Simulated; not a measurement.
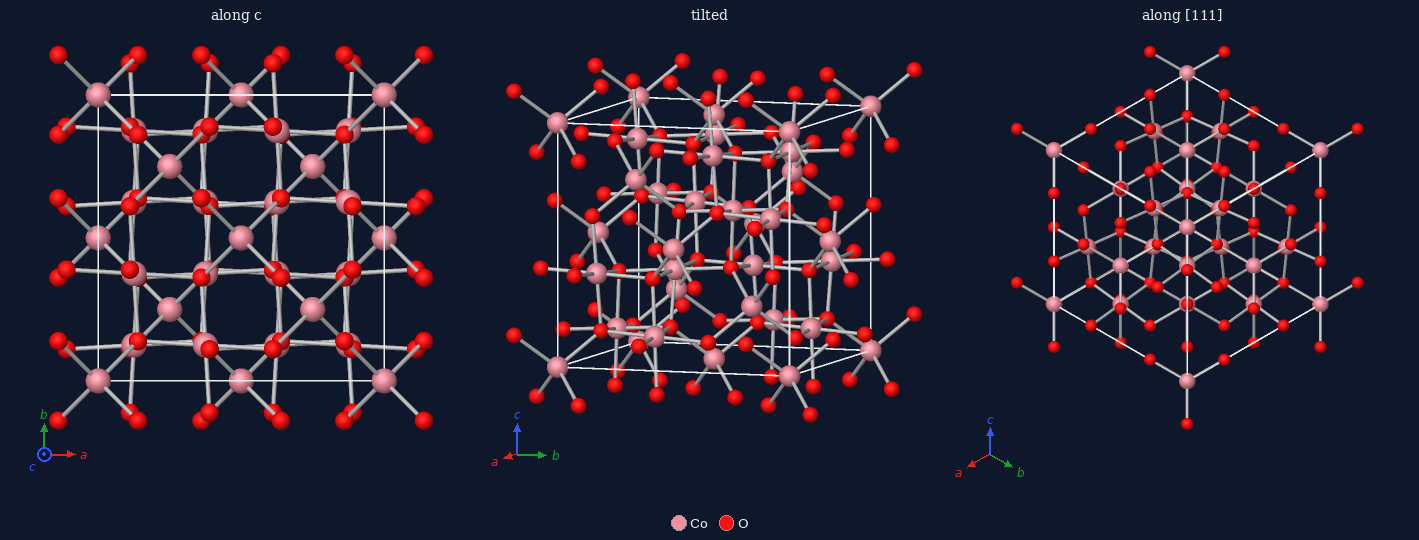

We look at a ball-and-stick model of the crystal along the c axis, slightly off an axis and along [111]. Atoms at the boundary of the conventional unit cell (the box) are drawn once for each face, edge or corner they touch. A few atoms beyond the faces are included.

Describe the crystal.

This is Co3O4. It is face-centred cubic, space group Fd-3m (No. 227). Cell content 24 Co, 32 O; Z = 8. The coordination shell of O holds four Co in a distorted tetrahedral arrangement. Co takes two kinds of site: 16d with six O in a distorted octahedral arrangement; 8a with four O in a tetrahedral arrangement. The bonds build a three-dimensional framework.

Starting structure: a structure based on an entry of the Crystallography Open Database. The cell was then strained or its atoms displaced on purpose. The atoms were relaxed in a fixed cell with DFT r2SCAN, scalar-relativistic, plane waves, PAW.

At this level of theory the run's own cell isn't at rest (stretched, at -12 GPa), so its distances can differ from those at equilibrium, the more so the softer the solid.

Time and hardware: the r2SCAN relaxation behind this (14 atoms in its input) needed 2 min of wall time on 4 threads of Intel Xeon Platinum 8259CL (Skylake/Cascade Lake), with a peak memory of 1.5 GiB. The host was shared, and the program was a development build.
